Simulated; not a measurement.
# Calculations on Ga₈SbAs₄P₂

**1. Relaxation**

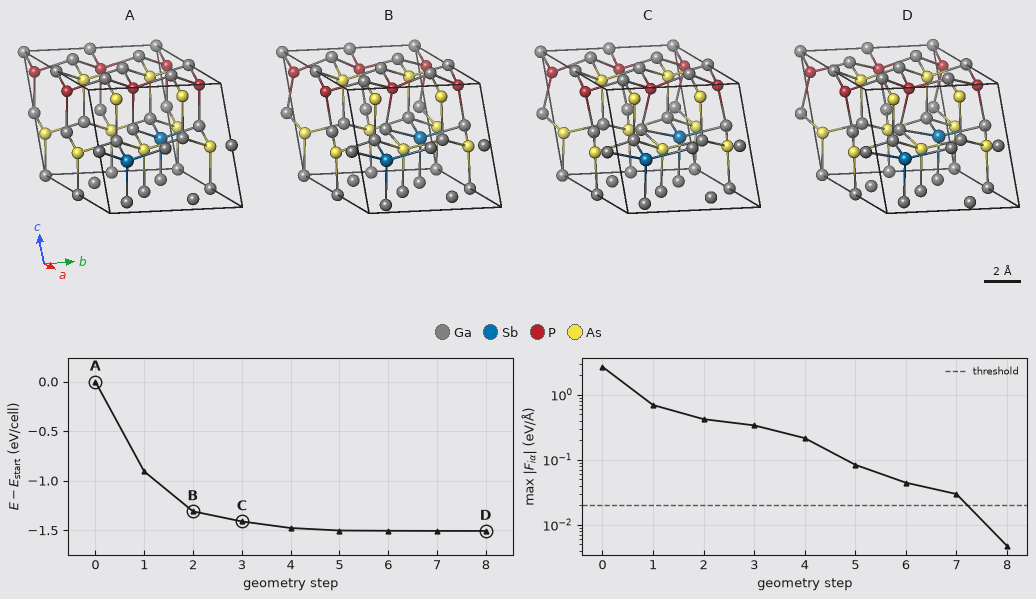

Frames of a relaxation of a defect cell of composition Ga8SbAs4P2, marked on the history of the run. The picture is a ball-and-stick view of the conventional cell (2 times the calculation's cell) (origin shifted), seen slightly off an axis. Lengths and directions refer to the drawn axes.

Case: Sb after trading places with the vacancy, charge +0, atoms relaxed.

These are results of DFT PBEsol, scalar-relativistic, plane waves, PAW, not measurements.

The input:
```yaml
crystal:
  lattice:
    - [3.9221596229, 6.7933797423, 0.0]
    - [-3.9221596229, 6.7933797423, 0.0]
    - [0.0, 4.5289198282, 6.4086276836]
  atoms:
    - { symbol: Ga, position: [0.0024966169, 0.0024966169, 0.9925101493] }
    - { symbol: Ga, position: [0.0024966169, 0.5024966169, 0.9925101493] }
    - { symbol: Ga, position: [0.5024966169, 0.0024966169, 0.9925101493] }
    - { symbol: Ga, position: [0.5024966169, 0.5024966169, 0.9925101493] }
    - { symbol: Ga, position: [0.4974213616, 0.4974213616, 0.5077359151] }
    - { symbol: Ga, position: [0.4974213616, 0.9974213616, 0.5077359151] }
    - { symbol: Ga, position: [0.9974213616, 0.4974213616, 0.5077359151] }
    - { symbol: Ga, position: [0.9974213616, 0.9974213616, 0.5077359151] }
    - { symbol: Sb, position: [0.3748890519, -0.1251109481, 0.8753328442] }
    - { symbol: P, position: [0.8748890519, 0.3748890519, 0.8753328442] }
    - { symbol: P, position: [0.8748890519, 0.8748890519, 0.8753328442] }
    - { symbol: As, position: [0.8751929795, 0.8751929795, 0.3744210614] }
    - { symbol: As, position: [0.8751929795, 0.3751929795, 0.3744210614] }
    - { symbol: As, position: [0.3751929795, 0.8751929795, 0.3744210614] }
    - { symbol: As, position: [0.3751929795, 0.3751929795, 0.3744210614] }
basis:
  ecutwfc: 420
  xc_grid: 2
kpoints:
  mp_grid: { grid: [2, 2, 2], shift: [0.0, 0.0, 0.0] }
hamiltonian:
  xc: pbesol
scf:
  occupations: { method: gaussian, width: 0.02 }
output:
  forces: true
  stress: false
  eigenvalues: true
  write_density: true
  write_potential: true
  elf: true
  volumetric_format: npy
relax:
  adjacent_minimum: "off"
  f_tol: 0.02
  max_steps: 60
```

Run as
```bash
dft run input.yaml --threads 4 --pin off --max-ram 10240MiB --backend cpu --events-out ev --progress --plain --runs-dir out
```

### Describe the path.

The largest moves, 0.59 Å, are those of Ga3 and Ga4. Ga4 goes roughly along +b. Largest moves by element: Ga 0.59 Å, Sb 0.26 Å, P 0.07 Å, As 0.07 Å. The lattice vectors keep their values. Among the contacts that change: Ga3–Sb9 2.386 → 2.711 Å, Ga6–Sb9 2.356 → 2.637 Å, Ga1–Sb9 2.386 → 2.558 Å, Ga3–As14 2.448 → 2.595 Å. Among the angles between lasting bonds that change: Ga3–Sb9–Ga4 110.6° → 138.1°, Sb9–Ga3–As14 108.3° → 88.2°, Ga3–As14–Ga5 110.7° → 129.5°. The energy falls by 1.506 eV per cell of the calculation in 8 geometry steps. Largest force component: 2.7 eV/Å at the start, 0.0048 eV/Å at the end. From step 0 to 2: Ga atoms move most (0.38 Å), energy −1.308 eV per cell of the calculation. From step 2 to 3: Ga atoms move most (0.19 Å), energy −0.102 eV per cell of the calculation. From step 3 to 8: Ga2 moves most (0.27 Å), energy −95.9 meV per cell of the calculation.

Limits of the set-up: the k-point mesh may be coarse for a cell with partly filled bands; the periodic images lie only 7.8 Å apart, so the values are limited by the cell's size.

**2. Relaxation**

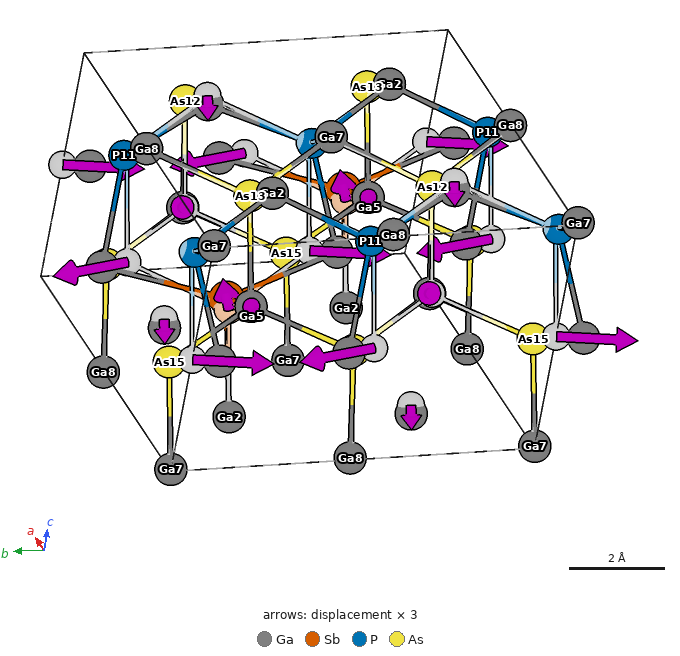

A relaxation of a defect cell of composition Ga8SbAs4P2. The starting structure is drawn faded, the final one solid; purple arrows show the displacements, 3 times their true length.

The picture is a ball-and-stick view of the conventional cell (2 times the calculation's cell) (origin shifted), seen from a free direction. Lengths and directions refer to the drawn axes.

Case: Sb on a P site beside a P vacancy, charge +0, atoms relaxed.

Method: DFT PBEsol, scalar-relativistic, plane waves, PAW.

The input:
```yaml
crystal:
  lattice:
    - [3.9221596229, 6.7933797423, 0.0]
    - [-3.9221596229, 6.7933797423, 0.0]
    - [0.0, 4.5289198282, 6.4086276836]
  atoms:
    - { symbol: Ga, position: [0.0024966169, 0.0024966169, 0.9925101493] }
    - { symbol: Ga, position: [0.0024966169, 0.5024966169, 0.9925101493] }
    - { symbol: Ga, position: [0.5024966169, 0.0024966169, 0.9925101493] }
    - { symbol: Ga, position: [0.5024966169, 0.5024966169, 0.9925101493] }
    - { symbol: Ga, position: [0.4974213616, 0.4974213616, 0.5077359151] }
    - { symbol: Ga, position: [0.4974213616, 0.9974213616, 0.5077359151] }
    - { symbol: Ga, position: [0.9974213616, 0.4974213616, 0.5077359151] }
    - { symbol: Ga, position: [0.9974213616, 0.9974213616, 0.5077359151] }
    - { symbol: Sb, position: [0.3748890519, 0.3748890519, 0.8753328442], spin: 1.0 }
    - { symbol: P, position: [0.8748890519, 0.3748890519, 0.8753328442] }
    - { symbol: P, position: [0.8748890519, 0.8748890519, 0.8753328442] }
    - { symbol: As, position: [0.8751929795, 0.8751929795, 0.3744210614] }
    - { symbol: As, position: [0.8751929795, 0.3751929795, 0.3744210614] }
    - { symbol: As, position: [0.3751929795, 0.8751929795, 0.3744210614] }
    - { symbol: As, position: [0.3751929795, 0.3751929795, 0.3744210614] }
basis:
  ecutwfc: 420
  xc_grid: 2
kpoints:
  mp_grid: { grid: [2, 2, 2], shift: [0.0, 0.0, 0.0] }
hamiltonian:
  xc: pbesol
scf:
  occupations: { method: gaussian, width: 0.02 }
output:
  forces: true
  stress: false
  eigenvalues: true
  populations: true
magnetization:
  spin_polarized: true
relax:
  adjacent_minimum: "off"
  f_tol: 0.02
  max_steps: 60
```

Launched with:
```bash
dft run input.yaml --threads 4 --pin off --max-ram 10240MiB --backend cpu --events-out ev --progress --plain --runs-dir out
```

### Describe the change and its energy.

The largest moves, 0.59 Å, are those of Ga3 and Ga4. Ga3 goes roughly along +b. Largest moves by element: Ga 0.59 Å, Sb 0.26 Å, P 0.07 Å, As 0.06 Å. The cell stays as it was. Some distances before and after: Ga3–Sb9 2.386 → 2.710 Å, Ga5–Sb9 2.356 → 2.635 Å, Ga2–Sb9 2.386 → 2.556 Å, Ga3–As14 2.448 → 2.595 Å. Among the angles between lasting bonds that change: Ga3–Sb9–Ga4 110.6° → 138.0°, Sb9–Ga3–As14 108.3° → 88.4°, Ga4–As15–Ga6 110.7° → 129.5°. After 7 accepted moves (8 points after the start) the energy has fallen by 1.502 eV per cell of the calculation. The largest force component goes from 2.7 to 0.016 eV/Å. 1 step only repeated the SCF at the same geometry. The program noted that the starting moments weren't kept.

Limits of the set-up: the k-point mesh may be coarse for a cell with partly filled bands; the periodic images lie only 7.8 Å apart, so the values are limited by the cell's size.

**3. Path**

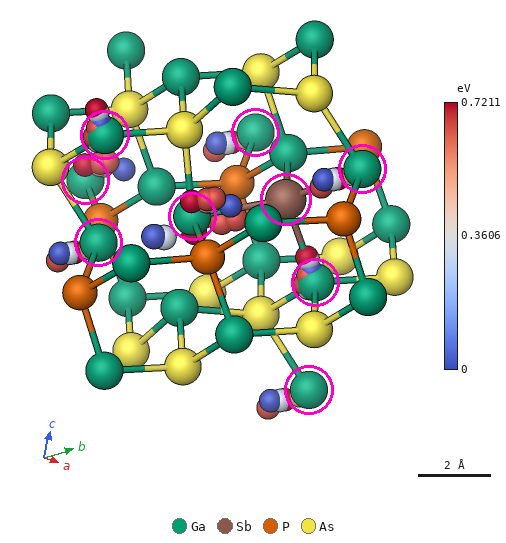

A search for the minimum-energy path of a defect cell of composition Ga8SbAs4P2 (15 atoms in the cell) by the nudged elastic band. Images are numbered from 0 (start) to 6 (end). The start is drawn whole; smaller spheres mark the moving atoms (Ga, Sb) in the later images, joined by lines and coloured by the energy of the image relative to the start. A ball-and-stick model of the atoms within 6.2 Å of the middle of the path, seen slightly off an axis. The atoms that move most are ringed. Bonds to atoms that aren't drawn are left out.

Level of theory: DFT PBEsol, scalar-relativistic, plane waves, PAW. Set-up: plane-wave cutoff 420 eV; k-point mesh 2 × 2 × 2; Gaussian smearing 0.02 eV; 5 movable images; climbing image.

### Describe the path and its energy.

The Sb atom travels furthest, 3.92 Å from end to end, along −b, on a path that bends up to 0.69 Å away from the straight line. At the highest image its nearest neighbour (Ga) is 2.51 Å away, against 2.56 Å at the start, and the surrounding atoms stand up to 1.00 Å off the mean of their end positions. The barrier is about 0.72 eV in both directions, with image 4 at the top; the ends have the same energy. The band converged in 23 iterations, with a climbing image at the top.

Limits of the set-up: the k-point mesh may be coarse for a cell with partly filled bands; the periodic images lie only 7.8 Å apart, so the values are limited by the cell's size.

The run took 19 min on 4 threads of Intel(R) Xeon(R) Platinum 8259CL CPU @ 2.50GHz (Skylake/Cascade Lake), on a shared host, peak memory 2.4 GiB.
